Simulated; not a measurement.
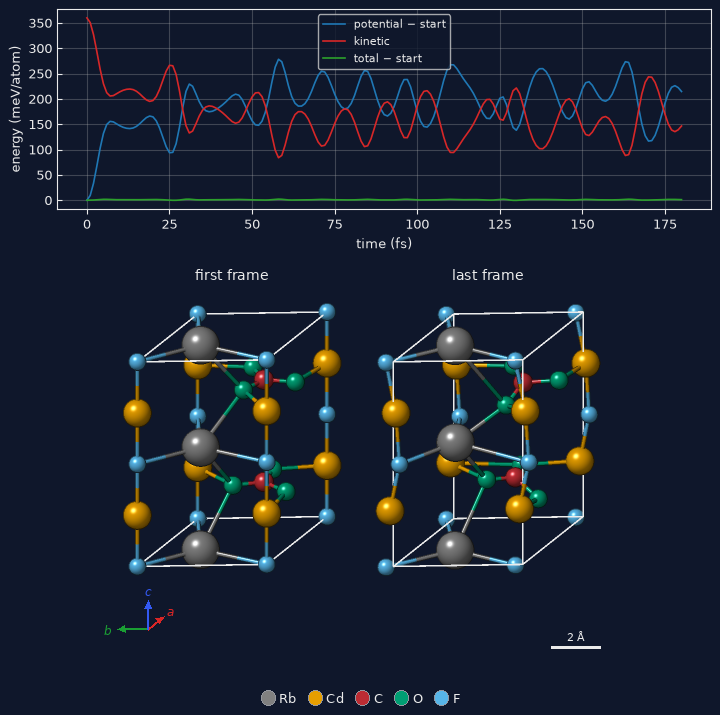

First-principles dynamics of a 14-atom cell of RbCdCO$_{3}$F (set up in P-6c2), 180 fs long. A ball-and-stick model of the simulation cell, seen from a free direction. Bonds to atoms that aren't drawn are left out.

The calculation used DFT PBE, scalar-relativistic, plane waves, PAW. Settings: plane-wave cutoff 420 eV; k-point mesh 2 × 2 × 1; Fermi-Dirac smearing 0.05 eV; low-accuracy preset; constant energy (NVE); velocities drawn for 3000 K; time step 1 fs.

The input:
```yaml
accuracy: low
crystal:
  lattice:
    - [5.315118, 0.0, 0.0]
    - [-2.657559, 4.603027, 0.0]
    - [0.0, 0.0, 9.24579]
  atoms:
    - { symbol: Rb, position: [0.3333333, 0.6666667, 0.5] }
    - { symbol: Rb, position: [0.3333333, 0.6666667, 0.0] }
    - { symbol: Cd, position: [0.0, 0.0, 0.75] }
    - { symbol: Cd, position: [0.0, 0.0, 0.25] }
    - { symbol: C, position: [0.6666667, 0.3333333, 0.75] }
    - { symbol: C, position: [0.6666667, 0.3333333, 0.25] }
    - { symbol: O, position: [0.9374, 0.5453, 0.75] }
    - { symbol: O, position: [0.6079, 0.0626, 0.75] }
    - { symbol: O, position: [0.4547, 0.3921, 0.75] }
    - { symbol: O, position: [0.4547, 0.0626, 0.25] }
    - { symbol: O, position: [0.9374, 0.3921, 0.25] }
    - { symbol: O, position: [0.6079, 0.5453, 0.25] }
    - { symbol: F, position: [0.0, 0.0, 0.5] }
    - { symbol: F, position: [0.0, 0.0, 0.0] }
basis:
  ecutwfc: 420.0
kpoints:
  mp_grid: { grid: [2, 2, 1] }
hamiltonian:
  xc: pbe
scf:
  occupations: { method: fermi_dirac, width: 0.05 }
  lower_state_search: "off"
md:
  timestep: 1
  n_steps: 180
  ensemble: nve
  temperature: 3000.0
  initial_velocities: maxwell_boltzmann
  seed: 901578
```

Launched with:
```bash
dft run input.yaml --threads 1 --pin off --max-ram 3072MiB --backend cpu --events-out ev --progress --plain --runs-dir out
```

Question: How well is the energy conserved, and can the run be trusted?

Answer: The total energy stays between −0.19 and 2.2 meV per atom of its start. A straight-line fit has a slope that amounts to +0.048 meV per atom over 180 fs (under 0.1 % of the mean kinetic energy), and the ripple about it is 1.0 % of the kinetic energy's fluctuation. With a drift under 2 % and a ripple under 7 %, the integration is accurate. Over the second half the temperature averages 1333 K (spread ±322 K). The potential energy in the second half lies on average 201 meV per atom above the first frame.

Limits of the set-up: the program's low-accuracy preset was used.

Timing: the PBE dynamics run behind this (14 atoms in its input) needed 7 min of wall time on one thread of Intel Xeon Platinum 8375C (Ice Lake). The host was shared, and the program was a development build.
